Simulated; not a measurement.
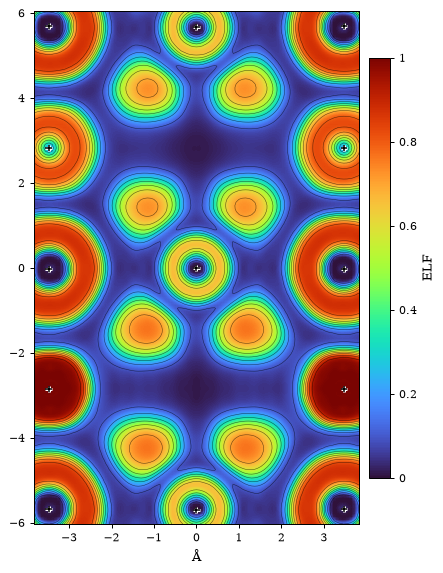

The electron localisation function on a plane through atoms (crosses mark nuclei in the plane).

Theory: DFT PBE, scalar-relativistic, plane waves, PAW.

Candidates:
A. TaAs, a = 3.46 Å, b = 3.46 Å, c = 11.73 Å, α = 90.00°, β = 90.00°, γ = 90.00°. Space group I4₁md; a cell that goes back to a database of computed crystals (as listed there, or changed since), not necessarily the ambient phase.
B. Ba₄Ti₄HO₁₁ (cell with a defect), a = 6.96 Å, b = 6.96 Å, c = 6.96 Å, α = 109.47°, β = 109.47°, γ = 109.47°. Spin-polarised.

Question: Which candidate gave the map?

Answer: Candidate B: Ba₄Ti₄HO₁₁ on the (011) plane of the calculation cell, which holds Ba, Ti, H and O. Ba–H (2.83 Å): the ELF climbs to about 1 towards the hydrogen.

Time and hardware: of two timed runs behind this, the shorter took 6.7 s of wall time and the longer 62 s, on 2 threads of AMD EPYC 9R45 (Zen 5) or Intel Xeon 6975P-C (Granite Rapids). Shared hosts; development build.
